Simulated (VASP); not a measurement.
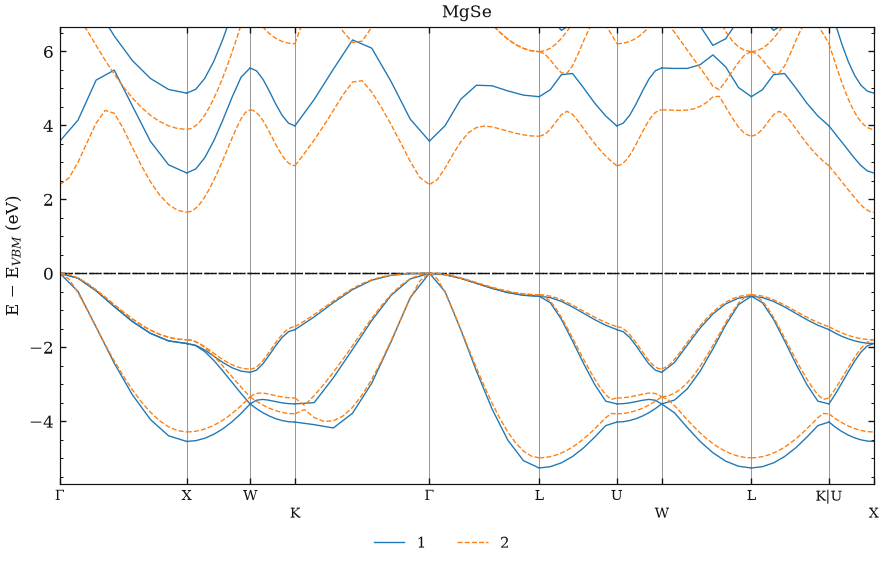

Band structures of rocksalt MgSe, space group Fm-3m (No. 225), 2 atoms in the primitive cell (cubic a = 5.451 Å), by two methods on the same cell. Each is counted from its own valence-band top.

### Which curve is which? The methods: PBE-EpsX, LDA.

1 is PBE-EpsX; 2 is LDA. PBE-EpsX gives a gap of 2.71 eV along the path and LDA gives a gap of 1.65 eV along the path.

Settings. PBE-EpsX: a hybrid whose share of exact exchange is set to 1/ε∞, VASP PAW PBE potentials, release 64 (Se, Mg), no spin polarisation, no spin-orbit coupling, 6×6×6 k mesh, 520 eV cutoff, Gaussian smearing of 0.02 eV (VASP). LDA: VASP PAW LDA potentials, release 64 (Se, Mg), no spin polarisation, no spin-orbit coupling, 8×8×8 k mesh, 520 eV cutoff, Gaussian smearing of 0.02 eV (VASP).

Spin-orbit coupling is left out, which matters for Se. The cell was derived from a database entry in an earlier step, so it needn't be the measured one. PBE-EpsX: the PAW data sets were made with another functional. PBE-EpsX: the k mesh is thin for exact exchange. LDA, GGA and most meta-GGA functionals understate gaps.

Wall times with 2 atoms in the input: LDA band structure, 40 s; PBE-EpsX band structure, 14 min. They ran on one MPI rank of Intel Xeon Platinum 8488C (Sapphire Rapids). Launch command: `mpirun -np 1 vasp_std > vasp.out`. This isn't a like-for-like benchmark. The hosts were shared with other jobs.
